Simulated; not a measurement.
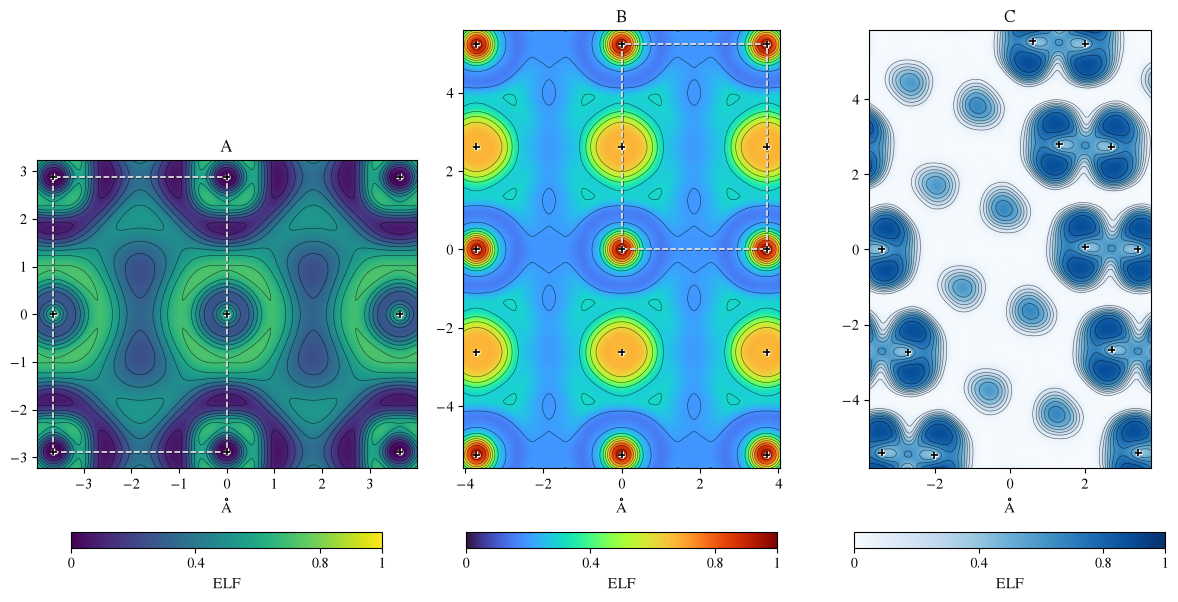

The ELF of 3 systems, each on a plane through atoms (crosses mark nuclei in the plane).

Method: DFT r2SCAN, scalar-relativistic, plane waves, PAW.

System 1: F, the (110) plane of the conventional cell. Space group C2/m; computed pressure about 4 GPa in this cell.

```cif
data_structure
_symmetry_space_group_name_H-M 'P 1'
_symmetry_Int_Tables_number 1
_cell_length_a 4.9166
_cell_length_b 2.8004
_cell_length_c 6.8212
_cell_angle_alpha 90.000
_cell_angle_beta 106.575
_cell_angle_gamma 90.000
_cell_volume 90.01
loop_
_atom_site_label
_atom_site_type_symbol
_atom_site_fract_x
_atom_site_fract_y
_atom_site_fract_z
_atom_site_occupancy
F1 F 0.08969 0.00000 0.10019 1
F2 F 0.58969 0.50000 0.10019 1
F3 F 0.41031 0.50000 0.89981 1
F4 F 0.91031 0.00000 0.89981 1
F5 F 0.49189 0.00000 0.60063 1
F6 F 0.99189 0.50000 0.60063 1
F7 F 0.00811 0.50000 0.39937 1
F8 F 0.50811 0.00000 0.39937 1
```

System 2: Cu3Pt, the (101) plane of the conventional cell. Space group Pm-3m; computed pressure about −3 GPa in this cell; computed without spin polarisation.

```
CELL_PARAMETERS angstrom
3.70390 0.00000 0.00000
0.00000 3.70390 0.00000
0.00000 0.00000 3.70390
ATOMIC_POSITIONS crystal
Cu 0.00000 0.50000 0.50000
Cu 0.50000 0.00000 0.50000
Cu 0.50000 0.50000 0.00000
Pt 0.00000 0.00000 0.00000
```

System 3: TiSi, the (011) plane of the conventional cell. Space group Cmmm; a structure from a database of computed crystals, not necessarily the ambient phase; changed on purpose from its base cell (strain +0.000 along x and y, +0.030 along z, atoms carried along); computed pressure about −6 GPa in this cell; computed without spin polarisation.

```
Ti Si
1.0
     3.63236    0.00000    0.00000
     0.00000    4.23525    0.00000
     0.00000    0.00000    3.91805
Ti Si
2 2
Cartesian
  0.0000 2.1176 0.0000
  1.8162 0.0000 0.0000
  0.0000 0.0000 1.9590
  1.8162 2.1176 1.9590
```

**Which map belongs to which system?**

Panel A is system 3, TiSi: the plane holds Ti and Si. Ti–Si (2.88 Å): the ELF peaks at about 0.70 in the valence shell of Si, 1.0 Å from its nucleus, and is about 0.35 at the midpoint. Panel B is system 2, Cu3Pt: the plane holds Cu and Pt. Cu–Pt (2.62 Å): the ELF is about 0.30 at the midpoint; no shared electron pair shows on this line. Panel C is system 1, F: the plane holds F. F–F (1.40 Å): the ELF peaks at about 0.60 between the atoms.

Time and hardware: 3 timed runs behind this (inputs of 2 to 4 atoms) took 50 s to 2.1 min of wall time each, on one thread of Arm Neoverse V1. Among them: r2SCAN single point, 50 s. Launch command: `dft run input.yaml --threads 1 --pin off --max-ram 2560MiB --backend cpu --events-out ev --progress --plain --runs-dir out`. The hosts were shared with other jobs. The program was a development build.
